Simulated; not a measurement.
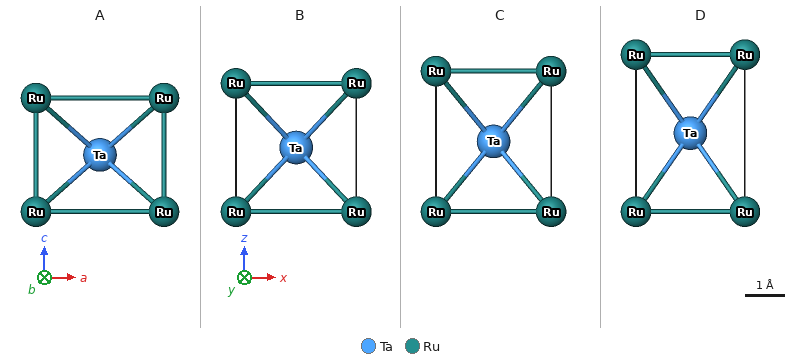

A scan of crystalline TaRu (P4/mmm) along one coordinate. x, y and z are the Cartesian axes of the input. The picture is a ball-and-stick view of the cell of the calculation, seen along the b axis.

All numbers below come from DFT r2SCAN, scalar-relativistic, plane waves, PAW. Set-up: plane-wave cutoff 500 eV; k-point mesh 18 × 18 × 16; occupations gaussian; smearing width 0.15 eV; no spin polarisation. Energies (free energies at the smearing named) are counted from the cell as listed in its source, which wasn't relaxed.

Which coordinate changes from frame to frame?

The ratio of the cell's length along z to its lengths across, counted as 1 for the reference, is changed at fixed volume (a c/a path), with the atoms kept at their fractional coordinates. In the frames the relative ratio is 0.80 (A), 0.96 (B), 1.10 (C), 1.30 (D). Their energies are 55.8 meV/atom, 11.1 meV/atom, 49.2 meV/atom, 256.8 meV/atom.

Timing: 9 of the runs behind this (r2SCAN single point; inputs of 2 atoms) needed 35 to 97 s of wall time each (median 67 s), on one thread of Arm Neoverse V1 or Intel Xeon at 2.5 GHz (Skylake/Cascade Lake). The hosts were shared, so the times are rough. The program was a development build.
